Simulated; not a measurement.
```yaml
crystal:
  lattice:
    - [2.98222, -2.98222, 0.00000]
    - [2.98222, 2.98222, 0.00000]
    - [0.00000, 0.00000, 5.92490]
  atoms:
    - { symbol: Ca, position: [0.50000, 0.50000, 0.50000] }
    - { symbol: Ca, position: [0.00000, 0.00000, 0.00000] }
    - { symbol: Se, position: [0.00000, 0.00000, 0.50000] }
    - { symbol: Se, position: [0.50000, 0.50000, 0.00000] }
```

Space group I4/mmm; changed on purpose from its base cell (in-plane strain +0.005, out-of-plane length and atoms relaxed by PAW).

The calculation used DFT, r2SCAN, PAW with the program's default frozen-core files, scalar-relativistic; relaxation of cell and atoms.

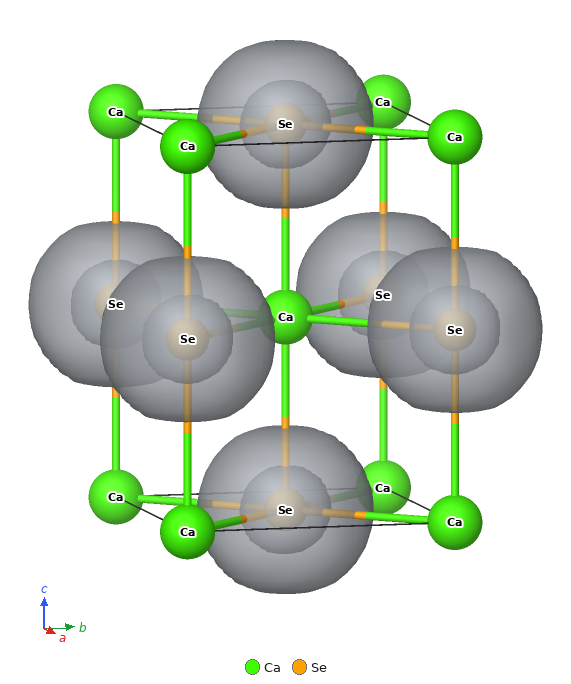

CaSe. Isosurface of the electron localisation function at 0.75 (grey), seen slightly off an axis. Core shells and regions of very low density are left out. Sticks mark near contacts.

What do the ELF domains correspond to?

Answer. The surface consists of two regions wrapped around Se (the valence shell of each), counted in one cell of 4 atoms. Any copies at cell faces, edges or corners count once. Along the contacts the grid gives the following. Ca–Se (2.96 Å): the ELF is about 0.40 at the midpoint; a largely ionic contact.

Time and hardware: the r2SCAN relaxation behind this (2 atoms in its input) took 22 s of wall time on one thread of Arm Neoverse V1, with a peak memory of 0.51 GiB. Launch command: `dft run input.yaml --threads 1 --pin off --max-ram 3072MiB --backend cpu --events-out ev --progress --plain --runs-dir out`. The host was shared, so the time is rough. The program was a development build.
